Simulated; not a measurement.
Consider Li2S.

Space group Fm-3m; the calculation finds a residual pressure of about −3 GPa at this fixed cell.

```xyz
12
Lattice="5.6890 0.0000 0.0000 0.0000 5.6890 0.0000 0.0000 0.0000 5.6890" Properties=species:S:1:pos:R:3 pbc="T T T"
Li    1.4223    1.4223    1.4223
Li    4.2668    4.2668    1.4223
Li    4.2668    1.4223    4.2668
Li    1.4223    4.2668    4.2668
Li    4.2668    1.4223    1.4223
Li    1.4223    4.2668    1.4223
Li    1.4223    1.4223    4.2668
Li    4.2668    4.2668    4.2668
S     0.0000    0.0000    0.0000
S     2.8445    2.8445    0.0000
S     2.8445    0.0000    2.8445
S     0.0000    2.8445    2.8445
```

Method: DFT LDA, scalar-relativistic, plane waves, PAW.

### What will a map of ρ − Σ ρ(atoms) show?

Li–S (2.46 Å): Δρ is +0.04 e/Å³ at the midpoint. Li–Li (2.84 Å): Δρ is −0.010 e/Å³ at the midpoint. Over the whole cell, outside the masked cores, the largest gain, 0.05 e/Å³, lies 1.1 Å from a sulfur nucleus and 1.4 Å from a lithium one, and the largest loss, 0.03 e/Å³, lies 2.5 Å from a lithium nucleus and 2.8 Å from a sulfur one. In all about 0.14 e an atom is rearranged against the free atoms. Bader charges: Li +0.85 and S −1.70 e.

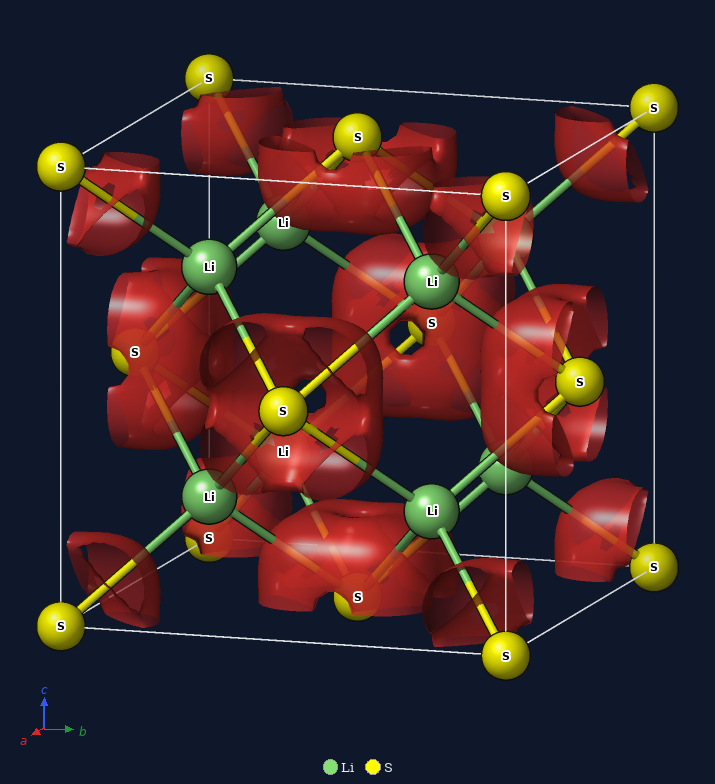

Computed deformation density: red surfaces at +0.03, none at −0.03 e/Å³, in the conventional cell seen slightly off an axis (the regions close to the nuclei are left out).

Cores are masked to 0.8 Å (Li) and 0.7 Å (S).

The plotted fields are those of the smooth pseudo-waves, so they aren't physical inside the PAW spheres.

Run time: the run behind this (3 atoms in its input) took 25 s of wall time on one thread of Arm Neoverse N1, with a peak memory of 0.27 GiB. The command was `dft run input.yaml --threads 1 --pin off --max-ram 2560MiB --backend cpu --events-out ev --progress --plain --runs-dir out`. The host was shared, and the program was a development build.
